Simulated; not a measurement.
**LiBr (Fm-3m): levels without and with spin-orbit coupling in Python**

Wanted for LiBr (Fm-3m): the levels without and with spin-orbit coupling.

All numbers are computed with an electronic-structure code, driven from Python. The levels of theory stand in the script.

## Step 1: The system

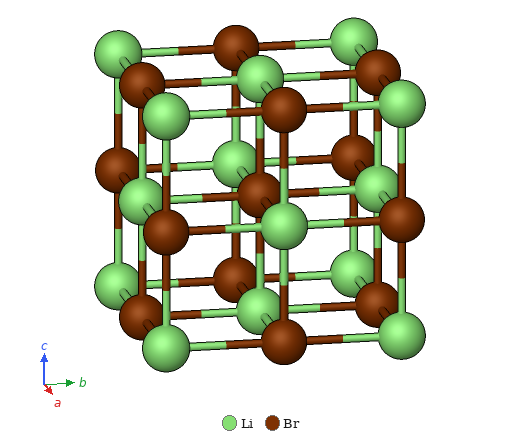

The starting structure, viewed slightly off an axis; lithium green, bromine brown. The cell is the conventional one. Atoms on cell faces are repeated.

The script reads libr.cif:

```cif
data_LiBr
_cell_length_a 3.890007
_cell_length_b 3.890007
_cell_length_c 3.890007
_cell_angle_alpha 60.00000
_cell_angle_beta 60.00000
_cell_angle_gamma 60.00000
_symmetry_space_group_name_H-M 'P 1'
_symmetry_Int_Tables_number 1
loop_
_symmetry_equiv_pos_as_xyz
'x, y, z'
loop_
_atom_site_label
_atom_site_type_symbol
_atom_site_fract_x
_atom_site_fract_y
_atom_site_fract_z
Li1 Li    0.000000    0.000000    0.000000
Br2 Br    0.500000    0.500000    0.500000
```

## Step 2: The script

File soc.py:

```python
"""Levels of LiBr without and with spin-orbit coupling."""

from dataclasses import dataclass
import warnings

import dft as az
from ase.io import read


@dataclass(frozen=True)
class Settings:
    filling: str = "fixed"
    xc: str = "PBEsol"
    kgrid: tuple[int, ...] = (8, 8, 8)


opts = Settings()


def main() -> None:
    warnings.simplefilter("ignore", az.DeckWarning)

    atoms = read("libr.cif")
    xtal = az.Crystal.from_ase(atoms)

    calculation = (
        xtal.calculation()
        .occupations(opts.filling)
        .basis(18 * az.Ha)
        .functional(opts.xc)
        .kpoints(*opts.kgrid)
        .band_table()
    )
    for label, variant in (("scalar-relativistic", calculation), ("spin-orbit", calculation.spin(soc=True))):
        rep = variant.run(threads=1).report
        zero = rep["band_edges_ev"][0] if rep.get("band_edges_ev") else rep["fermi_energy_ev"]
        near = [round(e - zero, 3) for e in rep["eigenvalues_ev"][0] if abs(e - zero) < 2]
        print(label)
        print("  band edges (eV):", [round(e, 3) for e in rep.get("band_edges_ev") or []] or "none reported")
        print("  levels at k =", rep["kpoints_frac"][0], "within 2 eV of the zero:", near)


if __name__ == "__main__":
    main()
```

## Step 3: What the engine is handed

The package turns the script's settings into the engine's input (first run):

```yaml
crystal:
  lattice:
    - [3.890007, 0.0, 0.0]
    - [1.9450035000000006, 3.368844882899293, 0.0]
    - [1.9450035000000006, 1.1229482942997644, 3.1761774152849207]
  atoms:
    - { symbol: Li, position: [0.0, 0.0, 0.0] }
    - { symbol: Br, position: [0.5000000000000001, 0.5, 0.5] }
basis:
  ecutwfc: 489.804952427784
kpoints:
  mp_grid:
    grid: [8, 8, 8]
hamiltonian:
  xc: pbesol
scf:
  occupations:
    method: fixed
output:
  eigenvalues: true
```

## Step 4: Running it

On the command line:

```console
$ python soc.py
```

Output:

```text
scalar-relativistic
  band edges (eV): [1.957, 6.722]
  levels at k = [0.0, 0.0, 0.0] within 2 eV of the zero: [-0.0, -0.0, 0.0]
spin-orbit
  band edges (eV): [2.136, 6.723]
  levels at k = [0.0, 0.0, 0.0] within 2 eV of the zero: [-0.55, -0.55, -0.0, -0.0, 0.0, 0.0]
```

Wall time 4.8 s (1 thread of Arm Neoverse V1, shared host); peak memory 0.49 GiB.

## Step 5: What changed from run to run

The engine's inputs for the other runs:

Run 2, against run 1:

```diff
@@ -15,0 +16,3 @@
+magnetization:
+  noncollinear: true
+  spin_orbit: true
```

## Step 6: The engine's runs

One row for each of the 2 runs:

| run | spin-orbit | energy (eV/atom) | gap on the mesh (eV) | iterations in all | CPU time (s) |
| --- | --- | --- | --- | --- | --- |
| 1 | not set | -1471.2898 | 4.77 | 6 | 0.81 |
| 2 | yes | -1471.4646 | 4.59 | 6 | 2.8 |

Totals hang on method, basis and potentials, so only like runs compare.

## Step 7: Results

| quantity | value |
| --- | --- |
| runs compared | 2 |
| gap on the mesh | 4.59 (with spin-orbit coupling) to 4.77 eV (without spin-orbit coupling) |

What this shows: The gap on the mesh runs from 4.59 eV (with spin-orbit coupling) to 4.77 eV (without spin-orbit coupling). What to keep in mind:
- Levels are Kohn-Sham eigenvalues on this mesh.
- With spin-orbit coupling each level holds one electron and, with inversion or at time-reversal points, comes in pairs; a window in energy can cut a split set.
